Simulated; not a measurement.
HfPd

Space group Cmcm; the calculation finds a residual pressure of about 4 GPa at this fixed cell. The cell comes from a database of computed structures, not from a measurement.

The calculation's input:

```
crystal:
  lattice:
    - [1.64046482, -5.149033025, 0.0]
    - [1.64046482, 5.149033025, 0.0]
    - [0.0, 0.0, 4.3485]
  atoms:
    - { symbol: Hf, position: [0.85748831, 0.14251169, 0.75] }
    - { symbol: Hf, position: [0.14251169, 0.85748831, 0.25] }
    - { symbol: Pd, position: [0.5891536, 0.4108464, 0.75] }
    - { symbol: Pd, position: [0.4108464, 0.5891536, 0.25] }
basis:
  ecutwfc: 500
  fft_grid_basis: typed
kpoints:
  mp_grid: { grid: [12, 12, 8] }
hamiltonian:
  xc: pbe
scf:
  occupations: { method: gaussian, width: 0.05 }
output:
  forces: true
  stress: true
  eigenvalues: true
  bader: true
  write_density: true
  volumetric_format: npy
  elf: true
```

Command:

```sh
dft run input.yaml --threads 1 --pin off --max-ram 2560MiB --backend cpu --events-out ev --progress --plain --runs-dir out
```

The picture shows the conventional cell (a = 3.28 Å, b = 10.30 Å, c = 4.35 Å, α = 90.00°, β = 90.00°, γ = 90.00°).

The calculation used an electronic-structure code, DFT PBE, scalar-relativistic, plane waves, PAW.

Question: What will a map of ρ − Σ ρ(atoms) show?

Answer: Hf–Pd (2.76 Å): Δρ is +0.08 e/Å³ at the midpoint, where it peaks: bond charge of a polar bond.
- Pd–Pd (2.85 Å): Δρ is +0.06 e/Å³ at the midpoint.
- Hf–Hf (3.28 Å): Δρ is about zero at the midpoint.
- Over the whole cell, outside the masked cores, the largest gain, 0.08 e/Å³, lies 1.3 Å from a palladium nucleus and 1.5 Å from a hafnium one, and the largest loss lies at the edge of the masked core of Pd.
- In all about 0.40 e an atom is rearranged against the free atoms.
- Bader charges: Hf +1.53 and Pd −1.53 e. Among metals such charges hang on how the charge between the atoms is shared out.

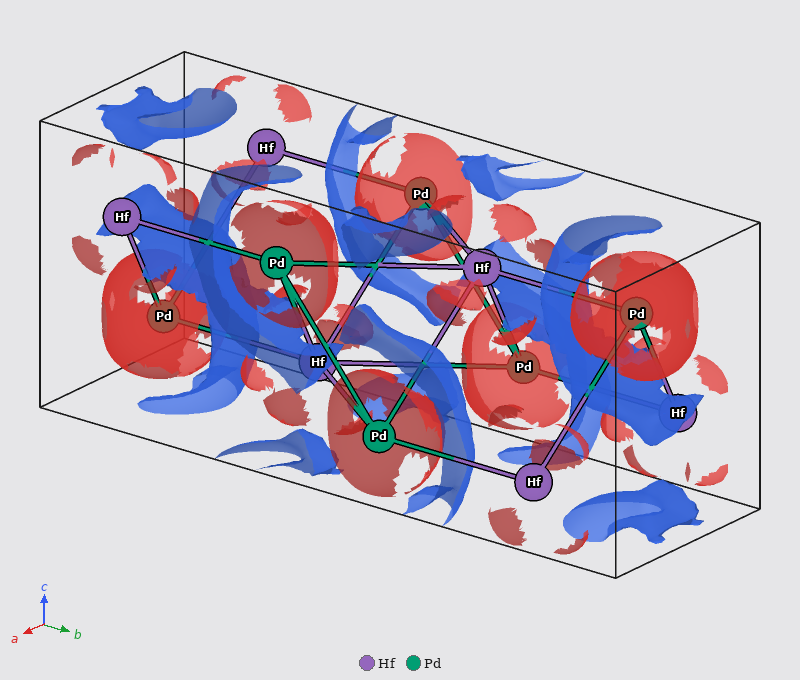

Computed deformation density: blue surfaces at +0.06 and red ones at −0.06 e/Å³, in the conventional cell seen at an oblique angle (the regions close to the nuclei are left out).

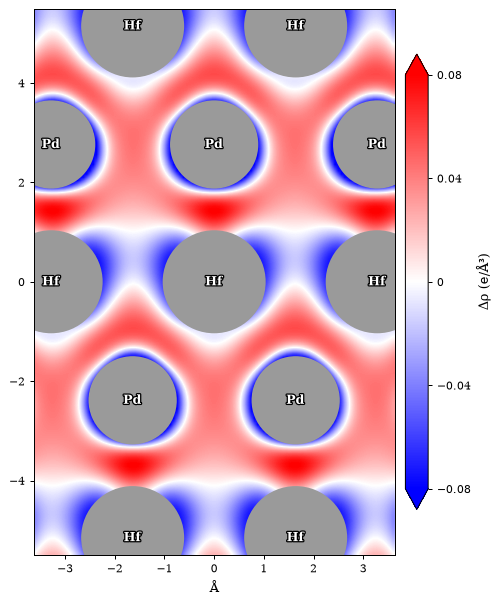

Computed deformation density: a map on the (001) plane of the conventional cell, with grey discs over the atomic cores.

Cores are masked to 1.0 Å (Hf) and 0.9 Å (Pd).

The plotted fields are those of the smooth pseudo-waves, so they aren't physical inside the PAW spheres.

The run took 75 s on 1 thread of Arm Neoverse V2, on a shared host, peak memory 0.87 GiB.
